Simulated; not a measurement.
A periodic structure is given below.

```xyz
24
Lattice="10.0210 0.0000 0.0000 0.0000 5.7804 0.0000 0.0000 0.0000 5.3981" Properties=species:S:1:pos:R:3 pbc="T T T"
In    0.0000    3.8996    0.0551
In    0.0000    1.8808    2.7541
Ga    3.3028    3.8347    0.0400
Ga    1.7077    0.9445    0.0400
Ga    1.7077    4.8359    2.7390
Ga    3.3028    1.9457    2.7390
N     3.2061    3.7784    3.4600
N     1.8043    0.8882    3.4600
N     1.8043    4.8922    0.7610
N     3.2061    2.0020    0.7610
N     0.0000    4.0014    3.2659
N     0.0000    1.7790    0.5669
In    5.0105    1.0094    0.0551
In    5.0105    4.7710    2.7541
Ga    8.3132    0.9445    0.0400
Ga    6.7182    3.8347    0.0400
Ga    6.7182    1.9457    2.7390
Ga    8.3132    4.8359    2.7390
N     8.2166    0.8882    3.4600
N     6.8148    3.7784    3.4600
N     6.8148    2.0020    0.7610
N     8.2166    4.8922    0.7610
N     5.0105    1.1112    3.2659
N     5.0105    4.6692    0.5669
```

### Give a crystallographic description of this input.

Formula: InGa₂N₃. The structure has Cmc2_1 (No. 36) symmetry and a base-centred orthorhombic lattice. Content of the cell: 4 In, 8 Ga, 12 N (Z = 4). Each In atom has four N in a tetrahedral arrangement at 2.18 to 2.19 Å around it. Ga is coordinated by four N in a tetrahedral arrangement at 1.97 to 1.98 Å. N takes two kinds of site: 8b with three Ga and one In in a distorted tetrahedral arrangement (1.97 to 1.98 Å to Ga, 2.18 Å to In); 4a with two In and two Ga in a distorted tetrahedral arrangement (2.18 to 2.19 Å to In, 1.97 Å to Ga). The bonds build a three-dimensional framework.

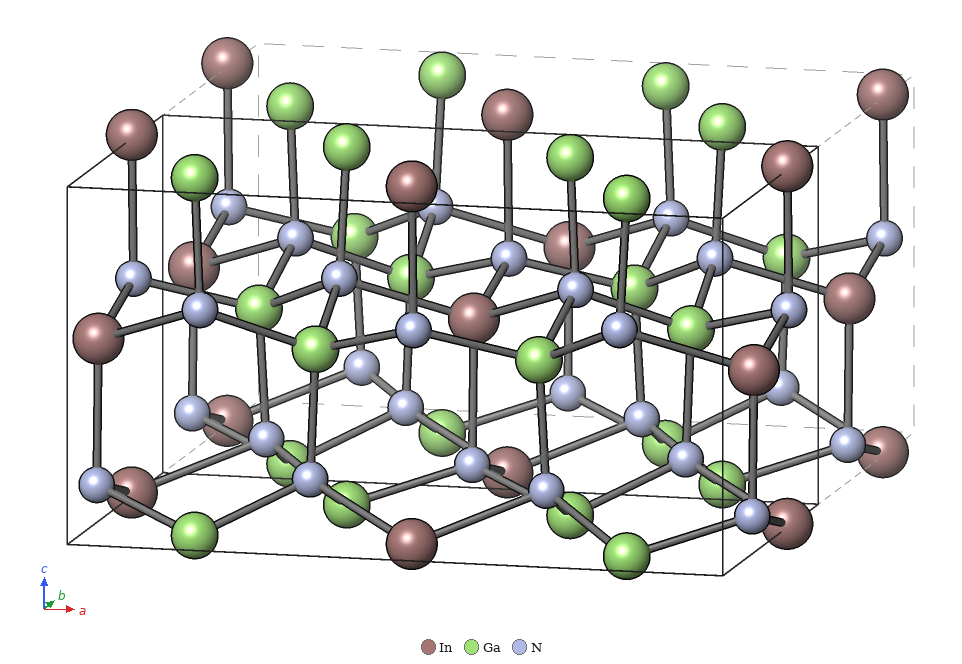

Structure drawing (ball-and-stick), viewed slightly off an axis. 1×2×1 cells are drawn; the solid outline is the conventional unit cell. Colours: indium brown, gallium green, nitrogen light blue.

Provenance: a structure listed in the Materials Project. Earlier steps of the study, as a rule a relaxation of our own, may have changed the cell and positions, so they can lie some per cent off the listed ones. It was run through an electronic-structure code as a DFT input.

A run of the PBE single point behind this (48 atoms in its input) took 23 s (wall time) on 4 threads of Arm Neoverse V2, with a peak memory of 1.8 GiB. Launch command: `dft run input.yaml --threads 4 --pin off --max-ram 10240MiB --backend cpu --events-out ev --progress --plain --runs-dir out`. The host was shared with other jobs. The program was a development build.
